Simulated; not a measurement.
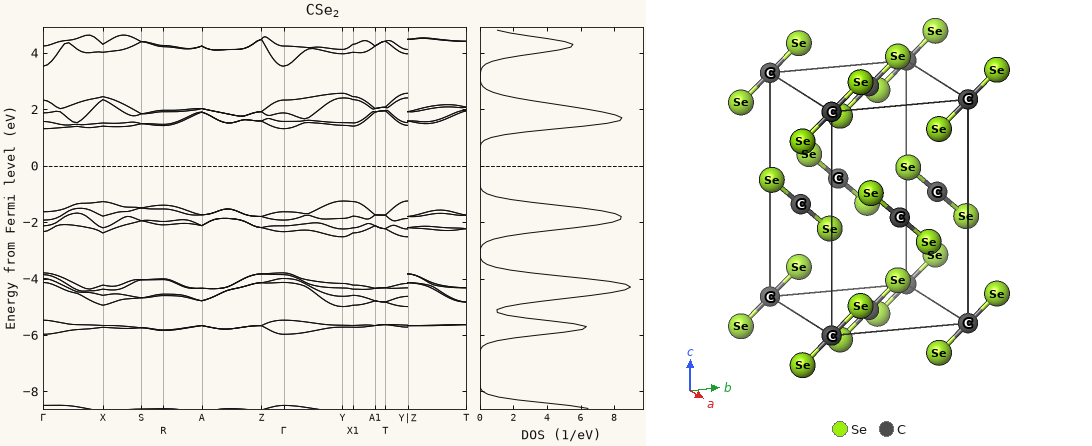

Band structure and density of states, beside the structure. Energies are counted from the Fermi level. The DOS curve is built from the levels of the k mesh with Gaussians 0.55 eV wide, which also blur the band edges; ripples of that width can come from the mesh.

System: CSe$_{2}$, space group Cmce (No. 64), 6 atoms in the primitive cell.

```
Se C
1.0
     3.56977   -2.99478    0.00000
     3.56977    2.99478    0.00000
     0.00000    0.00000    9.46265
Se C
4 2
Direct
  0.21242 0.78758 0.87938
  0.78758 0.21242 0.12061
  0.28758 0.71242 0.37938
  0.71242 0.28758 0.62062
  0.00000 0.00000 0.00000
  0.50000 0.50000 0.50000
```

Computed with an electronic-structure code: r2SCAN, built-in PAW, spin-orbit coupling, no magnetisation, 5×5×3 k mesh, 500 eV cutoff.

Q: Metal, semiconductor or insulator, and what is the gap?

A: The bands leave a gap. The gap along this path is 2.56 eV and indirect, from the valence-band top at Y to the conduction-band bottom at Γ; the smallest direct gap is 2.67 eV, between Γ and X. At X the lowest conduction band lies only 0.09 eV higher. At X the top valence band lies only 0.02 eV lower.

Q: How much do the top valence band and the lowest conduction band disperse along the path?

A: The top valence band spans 0.5 eV and the lowest conduction band 0.6 eV.

Q: What are the direct gaps at Y, A and A1?

A: The direct gaps are 2.68 eV at Y, 3.64 eV at A and 3.64 eV at A1.

The PAW data sets were made with another functional. LDA, GGA and most meta-GGA functionals understate gaps. The cell comes from a database of computed structures, and whether it is the stable form of this composition wasn't checked. In reduced coordinates of the cell that was run, X is (0.426, −0.426, 0), S is (0, −0.5, 0), R is (0, −0.5, −0.5), A is (0.426, −0.426, −0.5), Z is (0, 0, −0.5), Y is (−0.5, −0.5, 0), X1 is (−0.426, −0.574, 0), A1 is (−0.426, −0.574, −0.5) and T is (−0.5, −0.5, −0.5).

Timing: the r2SCAN band structure with spin-orbit coupling behind this (6 atoms in its input) took 12 min on 2 threads of Intel Xeon at 2.7 GHz, with a peak memory of 3.6 GiB. Launch command: `dft run input.yaml --threads 2 --pin off --max-ram 5632MiB --backend cpu --events-out ev --progress --plain --runs-dir out`. The host was shared, and the program was a development build.
